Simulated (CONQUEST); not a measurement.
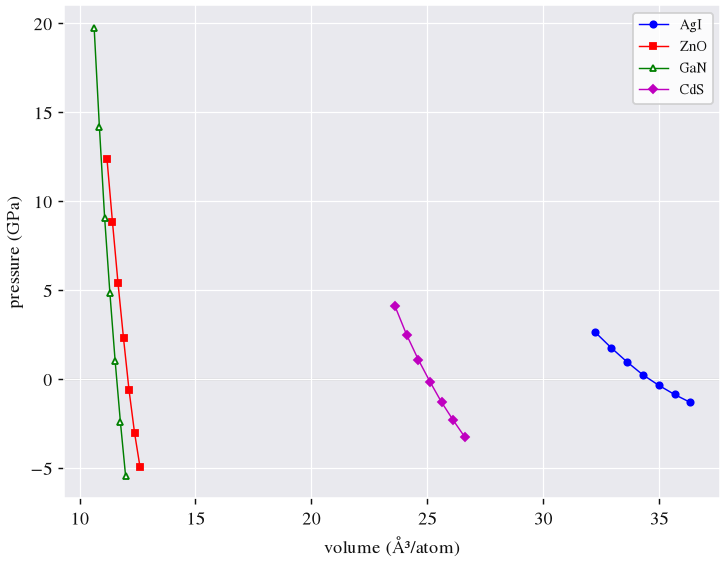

The picture above shows the pressure against volume, with one curve for each compound, for AgI, CdS, GaN and ZnO (all in space group P6_3mc (No. 186)).

Calculation (CONQUEST 1.3): DFT in numerical atomic orbitals with pseudopotentials, no spin polarisation; energies at scaled volumes of the given cell, shape and fractions fixed, counted from the fit's minimum, third-order Birch-Murnaghan fit. Level: PBEsol.

- occupations: Fermi–Dirac
- smearing width: 0.05 eV
- potentials: PseudoDojo NC PBEsol

Settings that differ: AgI: k mesh 6×4×4; ZnO: k mesh 8×5×5; GaN: k mesh 8×5×5; CdS: k mesh 7×4×4.

**Order the curves by fitted equilibrium volume, smallest first.**

GaN 11.599, ZnO 12.089, CdS 25.056, AgI 34.619 Å³/atom.

**Order the curves by fitted bulk modulus, smallest first.**

AgI 30.8, CdS 60.7, ZnO 134.8, GaN 177.4 GPa.

**For AgI: read off the course of the pressure.**

It falls from 2.65 GPa at volume 32.24 Å³/atom to −1.31 GPa at 36.36 Å³/atom, and changes sign near 34.59 Å³/atom.

Caveats: the atomic fractions, and in a volume scan the shape, are frozen while scaling, which makes layered, chain and framework solids too stiff.

Time and hardware: 4 timed runs behind this (PBEsol equation of state) needed 4.9 to 22 min of wall time each, on one thread of AMD EPYC 7R43 (Zen 3) or Intel Xeon 6975P-C (Granite Rapids). The hosts were shared with other jobs.
